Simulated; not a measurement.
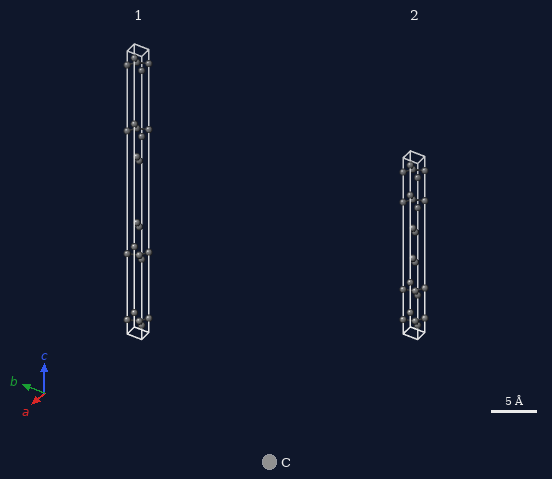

Two geometries of a crystal of C (set up in R-3m), drawn at one scale. One is the start of a relaxation, the other its converged end. Style: ball-and-stick. Shown: the conventional cell (3 times the calculation's cell), from a free direction. Lengths and directions refer to the drawn axes.

Method: DFT PBE+D3(BJ), scalar-relativistic, plane waves, PAW. Settings: plane-wave cutoff 420 eV; k-point mesh 18 × 18 × 18; occupations gaussian; smearing width 0.1 eV; no spin polarisation; cell and atoms relaxed; force threshold 0.005 eV/Å; at most 80 steps.

Question: Which one is relaxed?

Answer: Structure 2 is the relaxed one. After 18 accepted moves (24 points after the start) the energy has fallen by 97.8 meV per cell of the calculation. The largest force component goes from 0.19 to 0.00015 eV/Å. The pressure goes from 1.14 to −0.02 GPa. The line search rejected the trial step at point 17 of the run, counted from 0. The SCF was repeated 5 times at an unchanged geometry on a basis and grid sized afresh for the cell, which shifted the energy by 8.1 meV per cell of the calculation at most. The largest moves relative to the cell, 0.65 Å, are those of C atoms. The volume changes by −37.6 %, with a = b 2.460 → 2.465 Å (+0.2 %), c 33.450 → 20.804 Å (−37.8 %). The space group stays R-3m (No. 166).
